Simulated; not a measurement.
Start from this file.

```
CELL_PARAMETERS angstrom
3.75000 0.00000 0.00000
0.00000 3.75000 0.00000
0.00000 0.00000 3.67500
ATOMIC_POSITIONS crystal
La 0.50000 0.50000 0.50000
Zn 0.00000 0.00000 0.00000
```

Work out the structure from the coordinates.

Formula: LaZn. Strictly the space group is P4/mmm (No. 123, within 0.01 Å). It is a distorted form of a primitive cubic structure, space group Pm-3m (No. 221) within 0.25 Å: caesium chloride (CsCl, B2) type. There are 2 atoms in the cell: 1 La, 1 Zn.

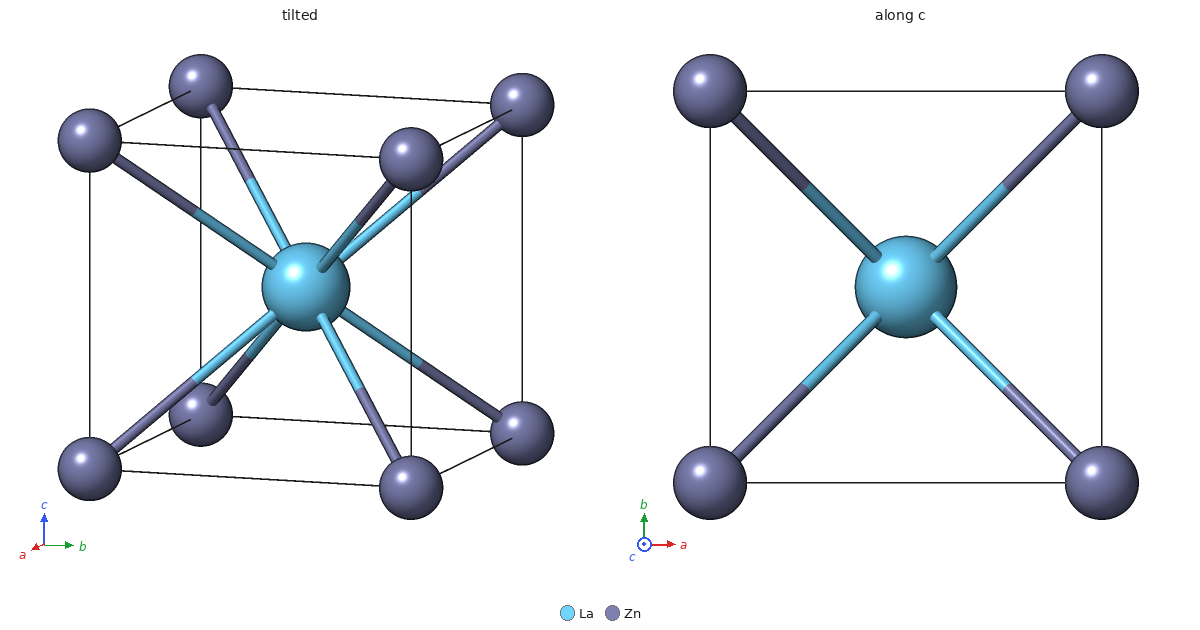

We look at a ball-and-stick model of the crystal slightly off an axis and along the c axis. The parallelepiped is the unit cell.

The structure comes from a structure as deposited in the Crystallography Open Database. The cell was then strained or its atoms displaced on purpose. A calculation with the program used it as input.

The run behind this (2 atoms in its input) took 21 s (wall time) on one thread of Arm Neoverse V1, with a peak memory of 0.38 GiB. The host was shared with other jobs. The program was a development build.
